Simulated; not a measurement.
System: NaCoO2, space group R-3m (No. 166), 4 atoms in the primitive cell, relaxed with r2SCAN.

```
Na Co O
1.0
     1.44075    0.83182    5.16018
    -1.44075    0.83182    5.16018
     0.00000   -1.66364    5.16018
Na Co O
1 1 2
Direct
  0.00000 0.00000 0.00000
  0.50000 0.50000 0.50000
  0.23018 0.23018 0.23018
  0.76982 0.76982 0.76982
```

PBE, built-in PAW set, no spin polarisation, no spin-orbit coupling, 10×10×10 k mesh, 420 eV cutoff, Fermi-Dirac smearing of 0.02 eV.

Predict the main features of the band structure and density of states. The path is Γ–T–H2|H0–L–Γ–S0|S2–F–Γ.

The material is gapped. The gap along this path is 1.17 eV and indirect, from the valence-band top between T and H2 to the conduction-band bottom between T and H2; the smallest direct gap is 1.24 eV, between T and H2. Points of the k mesh off the path narrow it to 1.03 eV. At T the top valence band lies only 0.10 eV lower. The top valence band spans 0.4 eV and the lowest conduction band 0.9 eV. The direct gaps are 2.20 eV at T, 2.28 eV at Γ and 2.05 eV at F. Within the window shown, the tallest peak of the filled states lies 0.5 eV under the valence-band top, at about 5.6 states per eV and cell.

LDA, GGA and most meta-GGA functionals understate gaps. The cell is at 6 GPa in this functional. In reduced coordinates of the cell that was run, L is (0.5, 0, 0) and F is (0.5, 0.5, 0).

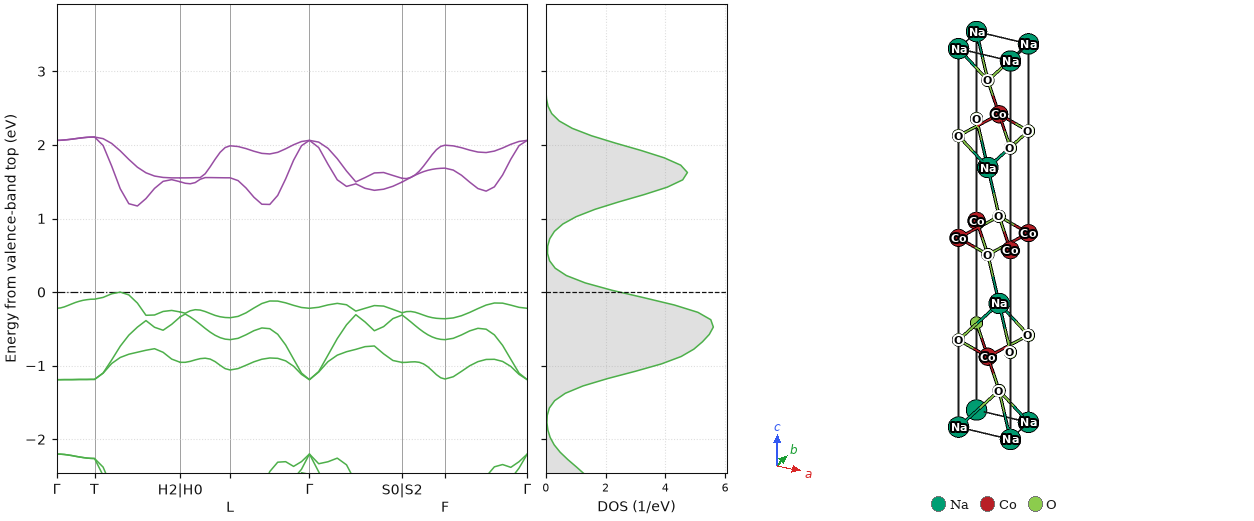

Band structure and density of states, beside the structure. Energies are counted from the top of the valence band. The DOS curve is built from the levels of the k mesh with Gaussians 0.55 eV wide, which also blur the band edges; ripples of that width can come from the mesh.

Time and hardware: the PBE band structure behind this (4 atoms in its input) took 3.7 s on 4 threads of Arm Neoverse N1. The command was `dft run input.yaml --threads 4 --pin off --max-ram 7372MiB --backend cpu --events-out ev --progress --plain --runs-dir out`. The host was shared with other jobs. The program was a development build.
